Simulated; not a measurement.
**MgO: 8 runs along one coordinate**

System: MgO (2 atoms in the cell).
Method: DFT PBE, scalar-relativistic, plane waves, PAW, no spin polarisation.

The 8 runs differ only in the geometry, by a strain of the cell at fixed fractional positions. Against run 4, the strain is εxx = −0.94 η and εyy = η. The structure derives from a Materials Project entry.

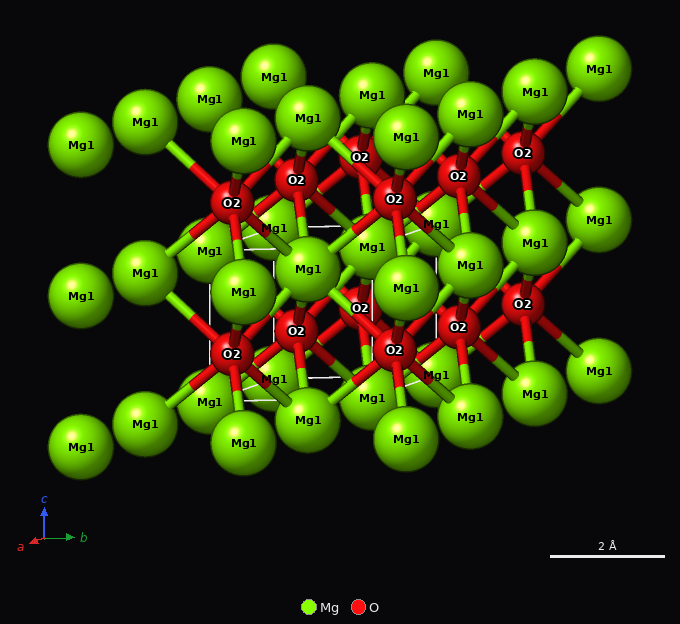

Figure 1. The structure of run 4 (ball-and-stick view of the cell of the calculation, repeated 3 × 2 × 2, seen slightly off an axis; atoms are numbered from 1 in the order of the input).

### Input of run 4
```yaml
crystal:
  lattice:
    - [3.0258562102, 0.0, 0.0]
    - [-1.5129281051, 2.4678197047, 0.0]
    - [0.0, 0.0, 2.6797873418]
  atoms:
    - { symbol: Mg, position: [0.0, 0.0, 0.0] }
    - { symbol: O, position: [0.3333333333, 0.6666666667, 0.5] }
basis:
  ecutwfc: 420
kpoints:
  mp_grid: { grid: [12, 12, 8] }
hamiltonian:
  xc: pbe
scf:
  occupations: { method: gaussian, width: 0.05 }
output:
  forces: true
  stress: true
  eigenvalues: true
```

Command:
```bash
dft run input.yaml --threads 1 --pin off --max-ram 2560MiB --backend cpu --events-out ev --progress --plain --runs-dir out
```

Lattice vectors (Å) and fractional positions of run 4:
```
   3.025856    0.000000    0.000000
  -1.512928    2.467820    0.000000
   0.000000    0.000000    2.679787
Mg  0.000000  0.000000  0.000000
O   0.333333  0.666667  0.500000
```

Run 5 differs from it as follows:
```diff
-    - [3.0258562102, 0.0, 0.0]
-    - [-1.5129281051, 2.4678197047, 0.0]
+    - [2.9817903431, 0.0, 0.0]
+    - [-1.4908951716, 2.5059818651, 0.0]
```

### Results, with one run withheld

| run | strain parameter η (%) | free energy per atom, from the lowest run given (meV) | pressure (GPa) | gap on the mesh (eV) |
| --- | --- | --- | --- | --- |
| 1 | −3.0928 | 44.52 | 1.45 | 2.84 |
| 2 | −2.3196 | 33.74 | 1.11 | 2.88 |
| 3 | −1.5464 | 24.24 | 0.82 | 2.91 |
| 4 | 0.0000 | 9.20 | 0.36 | 2.98 |
| 5 | 1.5464 | ? | ? | ? |
| 6 | 4.6392 | 0.00 | 0.08 | 3.01 |
| 7 | 6.1856 | 10.50 | 0.37 | 2.94 |
| 8 | 9.2784 | 55.00 | 1.54 | 2.66 |

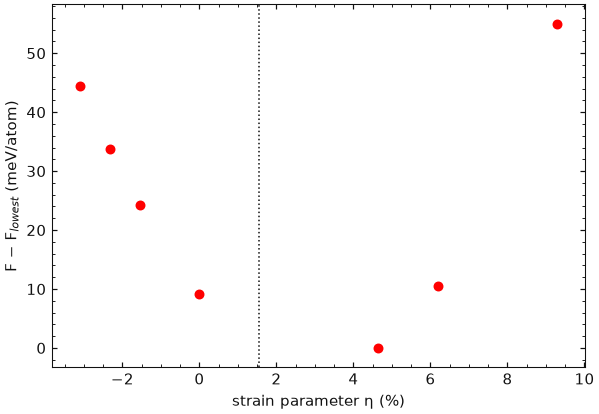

Figure 2. Free energy per atom of the runs given; the dotted line marks run 5.

Fit the runs given and predict run 5.

A cubic polynomial in the coordinate, fitted to the 7 runs given, misses them by at most 0.03 meV per atom. With x = η − 1.8778, it reads F = −1.4326 − 3.2747 x + 1.3098 x² + 0.022025 x³ (meV per atom). At run 5 it gives −0.20 meV per atom, and the run itself gives −0.17. The fit has its minimum at η = 3.0908 %. The gap on the mesh lies between 2.66 eV (run 8) and 3.02 eV (run 5); run 5 has 3.02 eV. These are gaps of this functional on this mesh, which can miss the band edges; they aren't the measured gap.

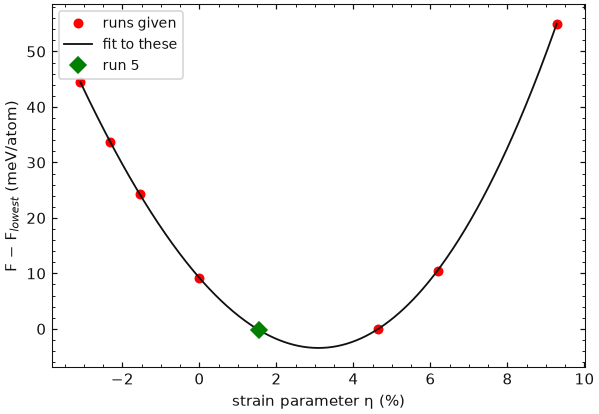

Figure 3. The fit and the withheld run.

### Output, shortened to warnings, some set-up lines, iterations and results (run 5)
```
Basis set: ecut = 420 eV, 393 PW (Γ), exchange–correlation on 40×40×36 points (8 copies of the dense FFT grid, shifted against one another)
Symmetry: 4 space group operations
k-points: 215 of 1152 (time reversal used)
Initial density: superposition of atomic densities (neutral atoms: chi_scale 0, normalization atom), corrected by the library's trained network
[...]
SCF iter   1: F=—  HF=-2493.456006 eV  |F-HF|=—  |Δ(HF+E_count)|=         —  Δρ=1.86e-3  dr2=5.96e-4  ethr=1.77e-3  ⟨swp⟩=5.7  Hψ=15342  notcnv=0
SCF iter   2: F=—  HF=-2493.456074 eV  |F-HF|=—  |Δ(HF+E_count)|=   6.75e-5  Δρ=8.52e-4  dr2=1.21e-4  ethr=3.73e-6  ⟨swp⟩=2.5  Hψ=6049  notcnv=0
SCF iter   3: F=—  HF=-2493.456156 eV  |F-HF|=—  |Δ(HF+E_count)|=   8.18e-5  Δρ=1.80e-4  dr2=2.85e-6  ethr=7.57e-7  ⟨swp⟩=2.0  Hψ=3227  notcnv=0
SCF iter   4: F=—  HF=-2493.456149 eV  |F-HF|=—  |Δ(HF+E_count)|=   7.20e-6  Δρ=4.04e-5  dr2=1.15e-7  ethr=1.78e-8  ⟨swp⟩=2.0  Hψ=4069  notcnv=0
SCF iter   5: F=-2493.456149 eV  HF=-2493.456149 eV  |F-HF|=8.98e-9  |Δ(HF+E_count)|=   4.22e-7  Δρ=6.53e-6  dr2=3.29e-9  ethr=7.18e-10  ⟨swp⟩=2.4  Hψ=3831  notcnv=0
SCF iter   6: F=-2493.456149 eV  HF=-2493.456149 eV  |F-HF|=1.03e-10  |Δ(HF+E_count)|=   1.06e-8  Δρ=9.76e-7  dr2=1.35e-10  ethr=2.06e-11  ⟨swp⟩=1.3  Hψ=7803  notcnv=0
SCF 1 converged in 6 iterations: F = -2493.456149 eV  dr2 = 1.35e-10
SCF converged after 6 iterations
Free energy (F): -2493.456149 eV
Harris-Foulkes:  -2493.456149 eV  (|F-HF|=1.03e-10)
Internal energy: -2493.456149 eV  (E = F + TS)
E sigma→0 (E₀):  -2493.456149 eV
Fermi energy:    9.433267 eV
--- Per-component energies (eV) ---
  E_band       = -306.235749
  E_kinetic    = 254.370544
  E_local      = -1659.460210  (includes V_loc(G=0)·N_el)
  E_nonlocal   = 142.837542
  E_hartree    = 576.603624
  E_xc         = -104.798439
  E_vxc        = -134.264492  (∫ρ·V_xc dr)
  E_paw        = -450.129084  (= ΣΔE_a)
  E_vpaw       = -62.928586  (= ΣTr[D̂ρ^β])
  E_aug_tail   = 0.002463  (compensation charges beyond the density's cutoff)
  E_ewald      = -1252.882589
  E_smearing   = -0.000000  (= −TS)
  E_closure    = -0.000000  (closes the sum)
  Σ components = -2493.456149   (vs F -2493.456149, Δ=0.00e0)
--- Forces (eV/Å), atoms counted from 1 ---
  atom   1  Mg     0.00000000    -0.00600229     0.00000000
  atom   2  O     -0.00000000     0.00600335     0.00000000
  max |Σ_I F_I| component: 1.06e-6 eV/Å
--- Stress (GPa, compression-positive) ---
       -3.290976      -0.000000       0.000000
       -0.000000       3.498916       0.000000
        0.000000       0.000000       0.040028
  P = ⅓ Tr σ = 0.0827 GPa (0.827 kbar)
```

Run times: 8 timed runs behind this (PBE single point; inputs of 2 atoms) took 2.1 to 2.4 s of wall time each (median 2.2 s), on one thread of Intel Xeon 6975P-C (Granite Rapids). The hosts were shared, so the times are rough. The program was a development build.
